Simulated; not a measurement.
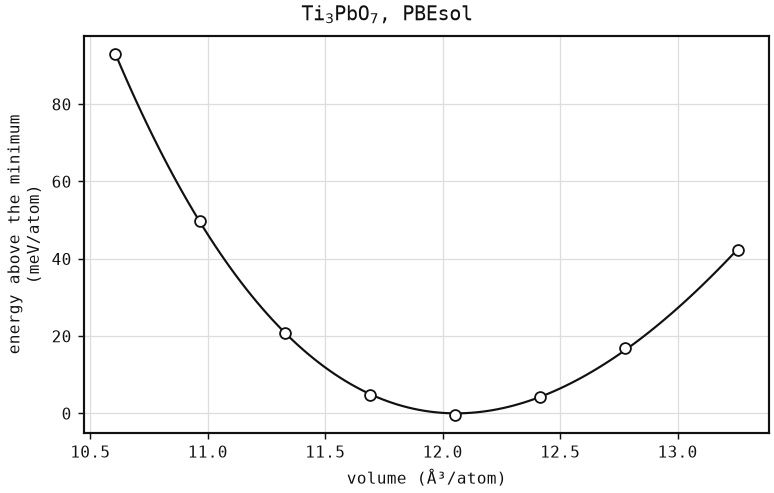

Plotted: energy above the minimum against volume for Ti₃PbO₇, space group P2_1/m (No. 11).

Cell as given: a = 6.591 Å, b = 3.792 Å, c = 10.717 Å, α = 90.00°, β = 98.13°, γ = 90.00°; 22 atoms.

Calculation: third-order Birch-Murnaghan fit to density functional energies at scaled volumes of the given relaxed cell, shape and atoms relaxed at each volume (as far as symmetry leaves them free); energies count from the fitted minimum; plane waves with PAW datasets, Γ-centred k mesh. Level: PBEsol, no spin polarisation.

- wave cutoff: 420 eV
- k mesh: 4×8×4
- occupations: Gaussian
- smearing width: 0.02 eV

Give the fitted equation-of-state parameters.

Answer. A third-order Birch–Murnaghan fit gives V0 = 12.06 Å³/atom, B0 = 136 GPa and B′ = 4.4.

Timing: 8 of the runs behind this (inputs of 22 atoms) needed 2.1 to 4.5 min of wall time each (median 2.8 min), on 4 threads of Intel Xeon 6975P-C (Granite Rapids). The hosts were shared with other jobs. The program was a development build.
